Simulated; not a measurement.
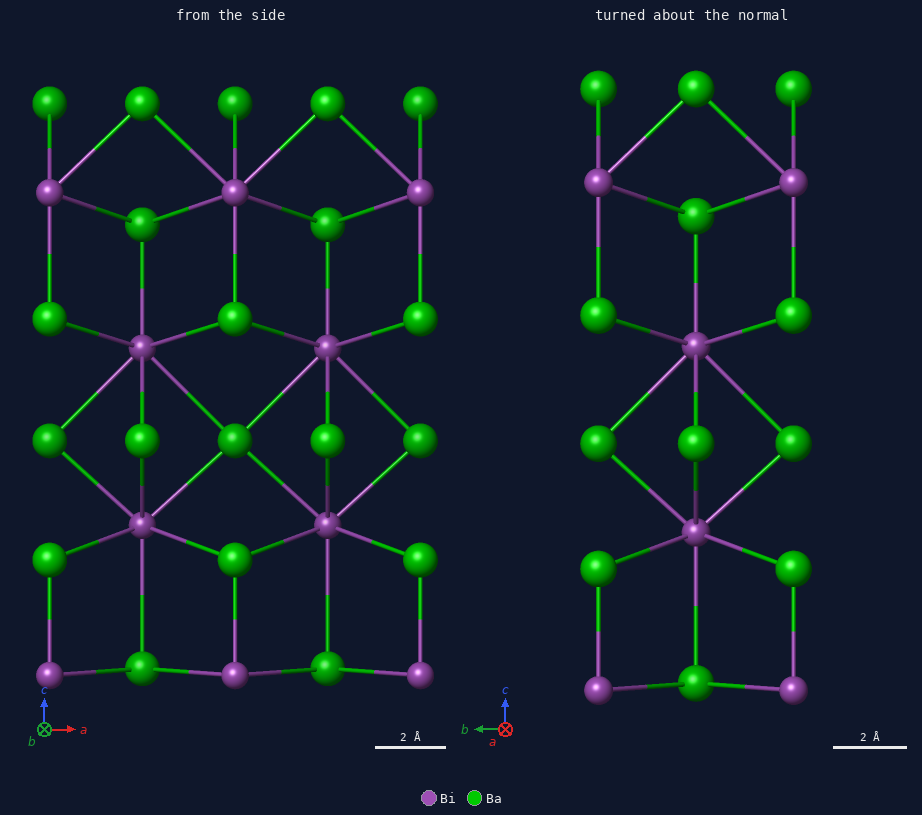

A ball-and-stick picture of a periodic slab, seen from the side and turned about the normal. The surface normal points up in side views; the vacuum is left out. 2×1 cells are drawn in the plane, with atoms at the edges repeated.

The cell holds 8 Ba, 4 Bi. The slab was cut from bulk Ba2Bi (I4/mmm).

Name the terminations.

The top face ends in Ba, the bottom face in Ba and Bi. The faces differ, so the slab can carry a dipole.

What is the thickness of the slab?

About 17 Å from the lowest to the highest atom.

What is the stacking of atomic planes, top to bottom?

Nine planes: Ba / Bi / Ba / Ba / Bi / Ba / Bi / Ba / BaBi.

Name the surface by its Miller indices.

(0 0 1).

The calculation: DFT PBE, scalar-relativistic, plane waves, PAW, with a cutoff energy of 420 eV, k-points on a 7×7×1 grid, Gaussian smearing of 0.1 eV, no spin polarisation.

Give the work function of each face.

2.86 eV at the top and 3.94 eV at the bottom.

Origin of the cell: a structure based on an entry of the Materials Project, from which, or from its relaxed cell, a slab was cut. The atoms were relaxed in a fixed cell with DFT PBE, scalar-relativistic, plane waves, PAW.

Timing: the PBE relaxation behind this (12 atoms in its input) took 3.9 min of wall time on 4 threads of Arm Neoverse V1, with a peak memory of 2 GiB. Launch command: `dft run input.yaml --threads 4 --pin off --max-ram 10240MiB --backend cpu --events-out ev --progress --plain --runs-dir out`. The host was shared with other jobs. The program was a development build.
